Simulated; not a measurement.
# AlPt3: 5 runs along one coordinate

System: AlPt3 (Pm-3m, 4 atoms in the cell).
Method: Kohn-Sham DFT of a periodic cell, PBE, built-in PAW, no spin polarisation.

The 5 runs differ only in the geometry, by an even scaling of the cell at fixed fractional positions. The structure derives from a Materials Project entry.

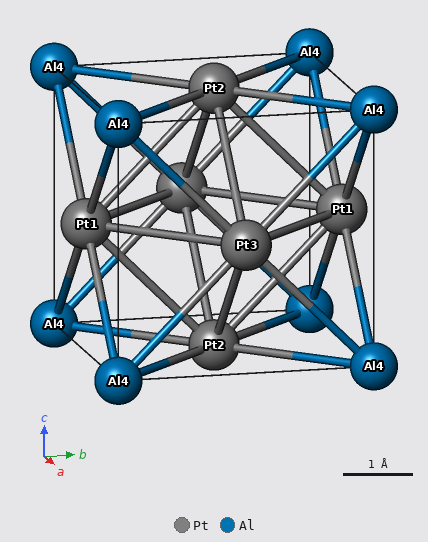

Figure 1. The structure of run 3 (ball-and-stick view of the cell of the calculation, seen at an oblique angle; atoms are numbered from 1 in the order of the input).

### Input of run 3
```yaml
crystal:
  lattice:
    - [3.8638240289, 0.0, 0.0]
    - [0.0, 3.8638240289, 0.0]
    - [0.0, 0.0, 3.8638240289]
  atoms:
    - { symbol: Pt, position: [0.5, 0.0, 0.5] }
    - { symbol: Pt, position: [0.5, 0.5, 0.0] }
    - { symbol: Pt, position: [0.0, 0.5, 0.5] }
    - { symbol: Al, position: [0.0, 0.0, 0.0] }
hamiltonian:
  xc: pbe
  pseudopotentials: { kind: paw }
kpoints:
  mp_grid: { grid: [7, 7, 7] }
scf:
  occupations: { method: fermi_dirac, width: 0.05 }
output:
  forces: true
  stress: true
  eigenvalues: true
  write_density: true
  write_potential: true
  elf: true
  volumetric_format: npy
```

Command:
```bash
dft run input.yaml --threads 2 --pin off --max-ram 5120MiB --backend cpu --events-out ev --progress --plain --runs-dir out
```

Lattice vectors (Å) and fractional positions of run 3:
```
   3.863824    0.000000    0.000000
   0.000000    3.863824    0.000000
   0.000000    0.000000    3.863824
Pt  0.500000  0.000000  0.500000
Pt  0.500000  0.500000  0.000000
Pt  0.000000  0.500000  0.500000
Al  0.000000  0.000000  0.000000
```

Run 4 differs from it as follows:
```diff
-    - [3.8638240289, 0.0, 0.0]
-    - [0.0, 3.8638240289, 0.0]
-    - [0.0, 0.0, 3.8638240289]
+    - [3.88993174, 0.0, 0.0]
+    - [0.0, 3.88993174, 0.0]
+    - [0.0, 0.0, 3.88993174]
```

### Results, with one run withheld

```csv
run,volume per atom (Å³),"free energy per atom, from the lowest run given (meV)",pressure (GPa)
1,13.832,82.21,23.55
2,14.127,45.31,16.76
3,14.421,20.16,10.74
4,14.715,?,?
5,15.009,0.00,0.64
```

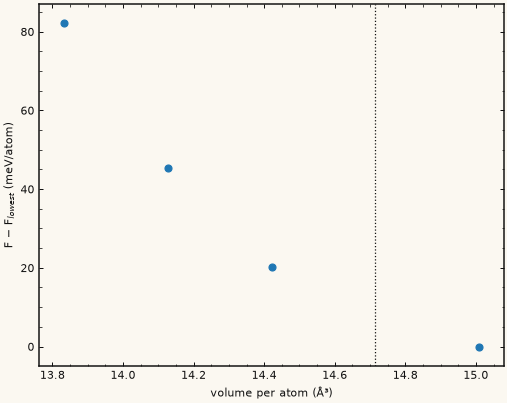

Figure 2. Free energy per atom of the runs given; the dotted line marks run 4.

What should run 4 give?

A quadratic polynomial in V^(−2/3) (the Birch–Murnaghan form), fitted to the 4 runs given, misses them by at most 0.03 meV per atom. With x = V^(−2/3) − 0.16945 Å⁻², it reads F = 26.282 + 9870.3 x + 9.2509e+05 x² (meV per atom). At run 4 it gives 5.35 meV per atom, and the run itself gives 5.44. The slope of the fit gives a pressure −dF/dV of 5.40 GPa there, and the run prints 5.39 GPa. The fit has no minimum inside this range.

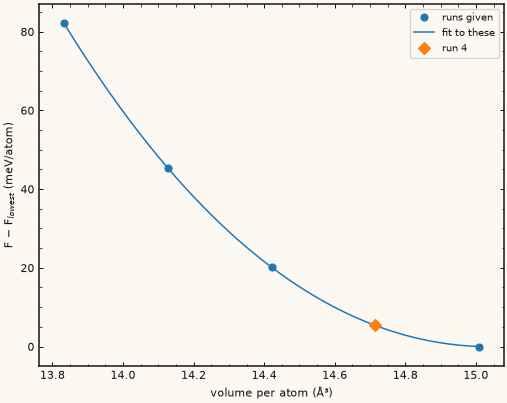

Figure 3. The fit and the withheld run.

### Output, shortened to warnings, some set-up lines, iterations and results (run 4)
```
Basis set: ecut = 420 eV, 1189 PW (Γ), exchange–correlation on 54×54×54 points (8 copies of the dense FFT grid, shifted against one another)
Symmetry: 48 space group operations
k-points: 20 of 343
Initial density: superposition of atomic densities (neutral atoms: chi_scale 0, normalization atom), corrected by the library's trained network
[...]
SCF iter   1: F=—  HF=-38109.268001 eV  |F-HF|=—  |Δ(HF+E_count)|=         —  Δρ=7.61e-3  dr2=3.03e-2  ethr=1.77e-3  ⟨swp⟩=6.4  Hψ=2717  notcnv=0
SCF iter   2: F=—  HF=-38109.265158 eV  |F-HF|=—  |Δ(HF+E_count)|=   2.84e-3  Δρ=3.84e-3  dr2=9.18e-3  ethr=5.31e-5  ⟨swp⟩=1.5  Hψ=943  notcnv=0  defer=1
SCF iter   3: F=—  HF=-38109.263514 eV  |F-HF|=—  |Δ(HF+E_count)|=   1.64e-3  Δρ=5.71e-4  dr2=3.38e-4  ethr=1.61e-5  ⟨swp⟩=2.4  Hψ=947  notcnv=0  defer=1
SCF iter   4: F=—  HF=-38109.263414 eV  |F-HF|=—  |Δ(HF+E_count)|=   1.00e-4  Δρ=1.28e-4  dr2=1.85e-5  ethr=5.93e-7  ⟨swp⟩=2.2  Hψ=949  notcnv=0  defer=1
SCF iter   5: F=—  HF=-38109.263502 eV  |F-HF|=—  |Δ(HF+E_count)|=   8.89e-5  Δρ=3.21e-5  dr2=4.56e-7  ethr=3.25e-8  ⟨swp⟩=2.0  Hψ=938  notcnv=0  defer=1
SCF iter   6: F=-38109.263502 eV  HF=-38109.263502 eV  |F-HF|=9.89e-9  |Δ(HF+E_count)|=   8.64e-8  Δρ=7.23e-6  dr2=2.66e-8  ethr=1.75e-10  ⟨swp⟩=10.5  Hψ=4206  notcnv=0
SCF 1 converged in 6 iterations: F = -38109.263502 eV  dr2 = 2.66e-8
SCF converged after 6 iterations
Free energy (F): -38109.263502 eV
Harris-Foulkes:  -38109.263502 eV  (|F-HF|=9.89e-9)
Internal energy: -38109.240440 eV  (E = F + TS)
E sigma→0 (E₀):  -38109.251971 eV
Entropy (-TS):   -0.023062 eV (-5.766 meV/atom)
Fermi energy:    20.228064 eV
--- Per-component energies (eV) ---
  E_band       = -512.549653
  E_kinetic    = 1941.608989
  E_local      = -5555.792086  (includes V_loc(G=0)·N_el)
  E_nonlocal   = 606.169752
  E_hartree    = 2153.399030
  E_xc         = -828.802451
  E_vxc        = -942.537806  (∫ρ·V_xc dr)
  E_paw        = -28828.771745  (= ΣΔE_a)
  E_vpaw       = -868.786472  (= ΣTr[D̂ρ^β])
  E_aug_tail   = 0.000555  (compensation charges beyond the density's cutoff)
  E_ewald      = -7597.052483
  E_smearing   = -0.023062  (= −TS)
  E_closure    = -0.000000  (closes the sum)
  Σ components = -38109.263502   (vs F -38109.263502, Δ=0.00e0)
--- Forces (eV/Å), atoms counted from 1 ---
  atom   1  Pt     0.00000000    -0.00000000     0.00000000
  atom   2  Pt     0.00000000    -0.00000000    -0.00000000
  atom   3  Pt     0.00000000     0.00000000     0.00000000
  atom   4  Al     0.00000000     0.00000000    -0.00000000
  max |Σ_I F_I| component: 2.12e-28 eV/Å
--- Stress (GPa, compression-positive) ---
        5.386494       0.000000       0.000000
        0.000000       5.386494       0.000000
        0.000000       0.000000       5.386494
  P = ⅓ Tr σ = 5.3865 GPa (53.865 kbar)
```

Notes: Spin–orbit coupling is left out, which matters for Pt.

Run times: 5 timed runs behind this (PBE single point; inputs of 4 atoms) took 1.2 to 1.5 s of wall time each (median 1.3 s), on 2 threads of Arm Neoverse V2. The hosts were shared with other jobs. The program was a development build.
